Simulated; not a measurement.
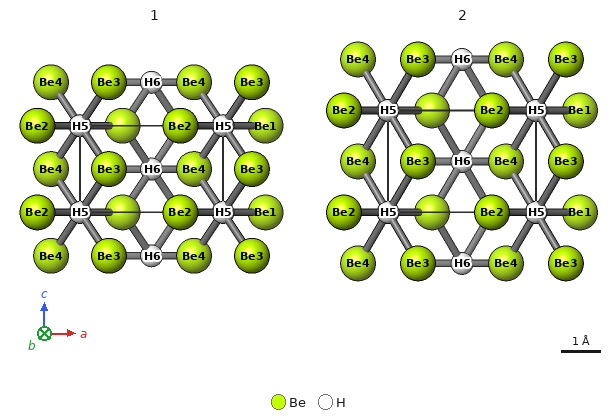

Two geometries of solid Be2H (set up in P4_2/mnm) (coarse preliminary run), drawn at one scale. One is the start of a relaxation, the other its converged end. Style: ball-and-stick. Shown: the cell of the calculation, along the b axis.

Computed with DFT PBE, scalar-relativistic, plane waves, PAW. Settings: plane-wave cutoff 420 eV; k-point mesh 6 × 6 × 8; occupations gaussian; smearing width 0.1 eV; no spin polarisation; cell and atoms relaxed; force threshold 0.0325 eV/Å; at most 70 steps.

Which one is relaxed?

Structure 2 is the relaxed one. Case: 2 H put on empty site 1 of 1 host cells, relaxed. The atoms keep their places relative to the cell (all moves are under 0.005 Å). The drawn cell changes as follows: a = b 3.752 → 3.882 Å (+3.5 %), c 2.275 → 2.675 Å (+17.6 %); the volume changes by +25.9 %. Some distances before and after: Be1–H6 1.565 → 1.740 Å, Be1–H5 1.579 → 1.633 Å. The space group stays P4_2/mnm (No. 136). The energy falls by 0.855 eV per cell of the calculation in 8 accepted moves (11 points after the start). Largest force component: 0.24 eV/Å at the start, 0.00014 eV/Å at the end. The pressure goes from 34.36 to 0.12 GPa. The line search rejected the trial step at point 5 of the run, counted from 0. The SCF was repeated twice at an unchanged geometry on a basis and grid sized afresh for the cell, which shifted the energy by 21.0 meV per cell of the calculation at most. The run took 6.9 s on 2 threads of Arm Neoverse V2, on a shared host, peak memory 0.3 GiB.
